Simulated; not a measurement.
# Rh: a changed input and its effect

System: Rh (slab, 3 atoms in the cell).
Method of run 1: DFT, LDA, plane waves, PAW, PAW set soft_1, no spin polarisation.

The structure derives from an entry of the Crystallography Open Database. The input holds or restrains some coordinates. Text and figures count atoms from 1; the logs count them from 0 in places.

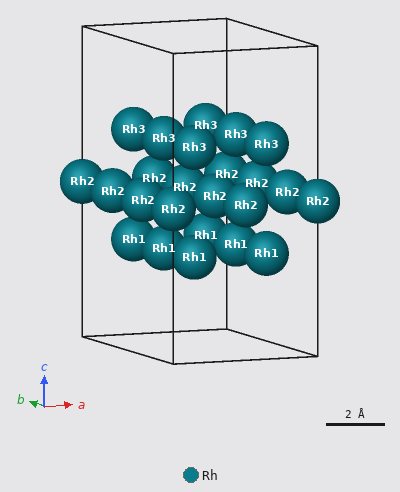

Fig. 1: The starting structure (spheres-only view of the 2 × 3 repeat of the cell, with the vacuum cut short, seen slightly off an axis; atoms are numbered from 1 in the order of the input). An atom can appear more than once, as a periodic image.

### The input, run 1
```yaml
crystal:
  lattice:
    - [2.7082931626, 0.0, 0.0]
    - [0.0, 2.7082931626, 0.0]
    - [0.0, 0.0, 17.8301049214]
  atoms:
    - { symbol: Rh, position: [0.5, 0.5, 0.3925944368] }
    - { symbol: Rh, position: [0.0, 0.0, 0.5] }
    - { symbol: Rh, position: [0.5, 0.5, 0.6074055632] }
basis:
  ecutwfc: 420
kpoints:
  mp_grid: { grid: [11, 11, 1] }
hamiltonian:
  xc: lda
  pseudopotentials: { kind: paw, paw: { folder: soft_1 } }
scf:
  occupations: { method: gaussian, width: 0.1 }
  mixing: { algorithm: msr1, beta: 0.2, ndim: 8 }
output:
  forces: true
  eigenvalues: true
relax:
  adjacent_minimum: "off"
  f_tol: 0.03
  max_steps: 50
  constraints: [{ sites: [0] }]
efield:
  axis: 3
  dipole_correction: true
  ramp_width: 0.04
```

Command:
```bash
dft run input.yaml --threads 4 --pin off --max-ram 12288MiB --backend cpu --events-out ev --progress --plain --runs-dir out
```

Hardware: 4 threads of Arm Neoverse N1, 98 GiB of memory available, shared host.

### Output, shortened to warnings, some set-up lines, iterations and results (run 1)
```
Warning: [file] the record states the generating functional pbe (its physics header spells it `PBE`), which answers neither for hamiltonian.xc's functional nor for the lda family's — results may be inconsistent (PPs are generated against a specific XC)
WARN: efield: at this solve's end the planar-averaged density reaches -7.08e-5 e/Å³ inside the ramp window [0.9239, 0.0761] (bound 1e-5 e/Å³); by the running means of the window's planes the mean density over a ramp is at most 1.58e-5 e/Å³, which is held to the bound (the quickstart, § The vacuum guard, A window that rings); the window's nearer edge stands 5.64 Å from this solve's nearest atom …
WARN: efield: at this solve's end the planar-averaged density reaches 8.18e-5 e/Å³ inside the ramp window [0.9239, 0.0761] (bound 1e-5 e/Å³), and -8.15e-5 e/Å³ on another of its planes; by the running means of the window's planes the mean density over a ramp is at most 1.80e-5 e/Å³, which is held to the bound (the quickstart, § The vacuum guard, A window that rings); the window's nearer edge …
Basis set: ecut = 420 eV, 2615 PW (Γ)
Symmetry: 8 space group operations
k-points: 21 of 121
Initial density: superposition of atomic densities (neutral atoms: chi_scale 0, normalization atom)
[...]
SCF iter   1: F=—  HF=-18834.740037 eV  |F-HF|=—  |Δ(HF+E_count)|=         —  Δρ=5.97e-2  dr2=5.47e0  ethr=3.10e-3  p=0.000 e·Å  D=4.87e-14 V/Å  ΔV_dip=-0.00 eV  …
SCF iter   2: F=—  HF=-18833.636556 eV  |F-HF|=—  |Δ(HF+E_count)|=    1.10e0  Δρ=3.63e-2  dr2=1.86e0  ethr=3.10e-3  p=-0.000 e·Å  D=-3.03e-7 V/Å  ΔV_dip=0.00 eV  …
SCF iter   3: F=—  HF=-18833.080967 eV  |F-HF|=—  |Δ(HF+E_count)|=   5.56e-1  Δρ=1.06e-2  dr2=7.69e-2  ethr=3.10e-3  p=-0.000 e·Å  D=-2.62e-6 V/Å  ΔV_dip=0.00 eV  …
SCF iter   4: F=—  HF=-18833.058744 eV  |F-HF|=—  |Δ(HF+E_count)|=   2.22e-2  Δρ=2.15e-3  dr2=6.53e-3  ethr=1.51e-4  p=-0.000 e·Å  D=-8.49e-6 V/Å  ΔV_dip=0.00 eV  …
SCF iter   5: F=—  HF=-18833.059444 eV  |F-HF|=—  |Δ(HF+E_count)|=   6.99e-4  Δρ=9.34e-4  dr2=1.49e-3  ethr=1.28e-5  p=-0.000 e·Å  D=-6.71e-6 V/Å  ΔV_dip=0.00 eV  …
[... 31 lines ...]
SCF iter   5: F=—  HF=-18833.305495 eV  |F-HF|=—  |Δ(HF+E_count)|=   5.95e-6  Δρ=5.31e-5  dr2=6.78e-6  ethr=7.27e-8  p=-0.000 e·Å  D=-6.77e-5 V/Å  ΔV_dip=0.00 eV  …
SCF iter   6: F=—  HF=-18833.305498 eV  |F-HF|=—  |Δ(HF+E_count)|=   3.30e-6  Δρ=1.47e-5  dr2=4.75e-7  ethr=1.33e-8  p=-0.000 e·Å  D=-2.68e-5 V/Å  ΔV_dip=0.00 eV  …
SCF iter   7: F=-18833.305499 eV  HF=-18833.305499 eV  |F-HF|=2.32e-8  |Δ(HF+E_count)|=   5.09e-7  Δρ=2.36e-6  dr2=1.52e-8  ethr=1.96e-10  p=-0.000 e·Å  D=-1.17e-5 V/Å  …
SCF 4 converged in 7 iterations: F = -18833.305499 eV  dr2 = 1.52e-8
relax step   4: F+E_penalty+E_count = -18833.30549865 eV  Δ(F+E_penalty+E_count) = -7.111e-4 eV  max|allowed force component| = 1.193e-2 eV/Å  Δτ_max = 0.0178 Å  (7 SCF …
SCF converged after 7 iterations
Free energy (F): -18833.305499 eV
Harris-Foulkes:  -18833.305499 eV  (|F-HF|=2.32e-8)
Internal energy: -18833.280140 eV  (E = F + TS)
E sigma→0 (E₀):  -18833.292819 eV
Entropy (-TS):   -0.025359 eV (-8.453 meV/atom)
Fermi energy:    3.373489 eV
Dipole field:    D = 0.000087 V/Å  (p = 0.000063 e·Å, saw-weighted, corrected)
Work function:   Φ+ = 5.3032 eV   Φ− = 5.3047 eV
Levels:          The Fermi level and band energies are counted from a zero that moves with the ramp; work functions are not
Vacuum region:   at the solve's end the planar-averaged density reaches 8.18e-5 e/Å³ inside the ramp window [0.9239, 0.0761] (bound 1e-5 e/Å³), and -8.15e-5 e/Å³ on another of its planes; by the running means of the window's planes the mean density over a ramp is at most 1.80e-5 e/Å³, which is held …
--- Per-component energies (eV) ---
  E_band       = -1208.912021
  E_kinetic    = 1610.507634
  E_local      = -52879.829004  (includes V_loc(G=0)·N_el)
  E_nonlocal   = 916.260964
  E_hartree    = 25388.278154
  E_xc         = -598.651551
  E_vxc        = -754.180656  (∫ρ·V_xc dr)
  E_paw        = -10442.014089  (= ΣΔE_a)
  E_vpaw       = -878.233899  (= ΣTr[D̂ρ^β])
  E_aug_tail   = 0.000065  (compensation charges beyond the density's cutoff)
  E_efield     = 0.000000  (sawtooth field / dipole correction)
  E_vefield    = 0.000713  (∫n·V_field dr)
  E_ewald      = 17170.300241
  E_core_change = 1.867446  (= ΣΔE_core)
  E_smearing   = -0.025359  (= −TS)
  E_closure    = 0.000000  (closes the sum)
  Σ components = -18833.305499   (vs F -18833.305499, Δ=0.00e0)
--- Forces (eV/Å), atoms counted from 1 ---
  atom   1  Rh    -0.00000000     0.00000000     0.01393707
  atom   2  Rh    -0.00000000     0.00000000    -0.00203363
  atom   3  Rh     0.00000000     0.00000000    -0.01192516
  max |Σ_I F_I| component: 2.17e-5 eV/Å
--- Relaxed structure (4 steps of the walk, 4 accepted, 0 SCFs on fresh bases) ---
  F+E_penalty+E_count = -18833.30549865 eV   max|allowed force component| = 1.193e-2 eV/Å
  atoms:
    - { symbol: Rh, position: [0.5, 0.5, 0.3925944368] }
    - { symbol: Rh, position: [1.077796012732844e-34, 0.0, 0.49103597870368787] }
    - { symbol: Rh, position: [0.5, 0.5, 0.5894643521133112] }
```

The input of run 2 differs as follows (lines with − go, lines with + come):
```diff
-  xc: lda
+  xc: pbe
-  mixing: { algorithm: msr1, beta: 0.2, ndim: 8 }
```

Predict how the results change.

The total energies belong to different methods, so their difference says nothing on which is more stable or more accurate. The functional changes from LDA to PBE. The SCF takes 26 iterations over all geometry steps against 33.

### Output, shortened to warnings, some set-up lines, iterations and results (run 2)
```
WARN: efield: at this solve's end the planar-averaged density reaches -5.40e-5 e/Å³ inside the ramp window [0.9239, 0.0761] (bound 1e-5 e/Å³); by the running means of the window's planes the mean density over a ramp is at most 1.26e-5 e/Å³, which is held to the bound (the quickstart, § The vacuum guard, A window that rings); the window's nearer edge stands 5.64 Å from this solve's nearest atom …
Basis set: ecut = 420 eV, 2615 PW (Γ), exchange–correlation on 40×40×240 points (8 copies of the dense FFT grid, shifted against one another)
Symmetry: 8 space group operations
k-points: 21 of 121
Initial density: superposition of atomic densities (neutral atoms: chi_scale 0, normalization atom)
[...]
SCF iter   1: F=—  HF=-19207.883736 eV  |F-HF|=—  |Δ(HF+E_count)|=         —  Δρ=5.23e-2  dr2=4.51e0  ethr=3.10e-3  p=0.000 e·Å  D=4.87e-14 V/Å  ΔV_dip=-0.00 eV  …
SCF iter   2: F=—  HF=-19208.542599 eV  |F-HF|=—  |Δ(HF+E_count)|=   6.59e-1  Δρ=6.46e-2  dr2=6.63e0  ethr=3.10e-3  p=-0.000 e·Å  D=-6.14e-5 V/Å  ΔV_dip=0.00 eV  …
SCF iter   3: F=—  HF=-19206.664040 eV  |F-HF|=—  |Δ(HF+E_count)|=    1.88e0  Δρ=1.16e-2  dr2=1.48e-1  ethr=3.10e-3  p=-0.000 e·Å  D=-4.59e-6 V/Å  ΔV_dip=0.00 eV  …
SCF iter   4: F=—  HF=-19206.621072 eV  |F-HF|=—  |Δ(HF+E_count)|=   4.30e-2  Δρ=2.43e-3  dr2=1.00e-2  ethr=2.89e-4  p=-0.000 e·Å  D=-5.30e-7 V/Å  ΔV_dip=0.00 eV  …
SCF iter   5: F=—  HF=-19206.620459 eV  |F-HF|=—  |Δ(HF+E_count)|=   6.13e-4  Δρ=8.22e-4  dr2=2.20e-3  ethr=1.97e-5  p=0.000 e·Å  D=3.89e-6 V/Å  ΔV_dip=-0.00 eV  …
[... 24 lines ...]
SCF iter   2: F=—  HF=-19206.671675 eV  |F-HF|=—  |Δ(HF+E_count)|=   3.54e-7  Δρ=9.32e-6  dr2=1.23e-7  ethr=1.18e-9  p=-0.000 e·Å  D=-1.21e-4 V/Å  ΔV_dip=0.00 eV  …
SCF iter   3: F=—  HF=-19206.671675 eV  |F-HF|=—  |Δ(HF+E_count)|=   6.27e-8  Δρ=6.07e-6  dr2=1.04e-7  ethr=1.96e-10  p=-0.000 e·Å  D=-1.21e-4 V/Å  ΔV_dip=0.00 eV  …
SCF iter   4: F=-19206.671675 eV  HF=-19206.671675 eV  |F-HF|=1.45e-8  |Δ(HF+E_count)|=   2.57e-8  Δρ=1.57e-6  dr2=5.76e-9  ethr=1.96e-10  p=-0.000 e·Å  D=-1.22e-4 V/Å  …
SCF 4 converged in 4 iterations: F = -19206.671675 eV  dr2 = 5.76e-9
relax step   4: F+E_penalty+E_count = -19206.67167500 eV  Δ(F+E_penalty+E_count) = -6.212e-7 eV  max|allowed force component| = 2.166e-2 eV/Å  Δτ_max = 0.0000 Å  (4 SCF …
SCF converged after 4 iterations
Free energy (F): -19206.671675 eV
Harris-Foulkes:  -19206.671675 eV  (|F-HF|=1.45e-8)
Internal energy: -19206.640850 eV  (E = F + TS)
E sigma→0 (E₀):  -19206.656263 eV
Entropy (-TS):   -0.030825 eV (-10.275 meV/atom)
Fermi energy:    3.710752 eV
Dipole field:    D = -0.000137 V/Å  (p = -0.000099 e·Å, saw-weighted, corrected)
Work function:   Φ+ = 4.9383 eV   Φ− = 4.9358 eV
Levels:          The Fermi level and band energies are counted from a zero that moves with the ramp; work functions are not
--- Per-component energies (eV) ---
  E_band       = -1186.922196
  E_kinetic    = 1607.734120
  E_local      = -51301.396163  (includes V_loc(G=0)·N_el)
  E_nonlocal   = 898.567722
  E_hartree    = 24615.356900
  E_xc         = -601.576594
  E_vxc        = -754.389715  (∫ρ·V_xc dr)
  E_paw        = -10811.055053  (= ΣΔE_a)
  E_vpaw       = -868.157916  (= ΣTr[D̂ρ^β])
  E_aug_tail   = 0.000152  (compensation charges beyond the density's cutoff)
  E_efield     = 0.000000  (sawtooth field / dipole correction)
  E_vefield    = -0.000541  (∫n·V_field dr)
  E_ewald      = 16385.728067
  E_smearing   = -0.030825  (= −TS)
  E_closure    = -0.000000  (closes the sum)
  Σ components = -19206.671675   (vs F -19206.671675, Δ=0.00e0)
--- Forces (eV/Å), atoms counted from 1 ---
  atom   1  Rh    -0.00000000     0.00000000     0.00709504
  atom   2  Rh     0.00000000     0.00000000    -0.02165592
  atom   3  Rh    -0.00000000     0.00000000     0.01456430
  max |Σ_I F_I| component: 3.42e-6 eV/Å
--- Relaxed structure (4 steps of the walk, 4 accepted, 0 SCFs on fresh bases) ---
  F+E_penalty+E_count = -19206.67167500 eV   max|allowed force component| = 2.166e-2 eV/Å
  atoms:
    - { symbol: Rh, position: [0.5, 0.5, 0.3925944368] }
    - { symbol: Rh, position: [-5.333423568162528e-35, 0.0, 0.4957007242948903] }
    - { symbol: Rh, position: [0.5, 0.5, 0.5986358193517712] }
```

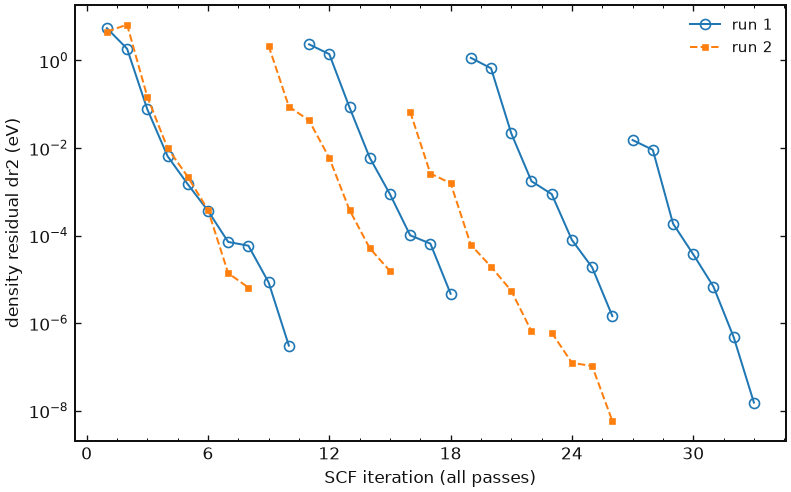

Fig. 2: Convergence of the two runs: density residual dr2 against the SCF iteration. A break in a curve parts two SCF passes. Run 1 takes 33 iterations in all, and run 2 takes 26.

### The two runs side by side

```csv
quantity,run 1,run 2
outcome,converged,converged
free energy per atom (eV),−6277.7685,−6402.2239
"energy per atom, smearing taken to zero (eV)",−6277.7643,−6402.2188
gap on the mesh (eV),0.00,0.00
largest force (eV/Å),0.014,0.022
SCF iterations,33,26
irreducible k-points,21,21
work function (eV),–,4.94
wall time (shared host),17 s,16 s
```

For run 1: Warnings: the PAW datasets were made with another functional; the density in the vacuum is higher than it should be, so vacuum levels may be off. For run 2: Warnings: the density in the vacuum is higher than it should be, so vacuum levels may be off.
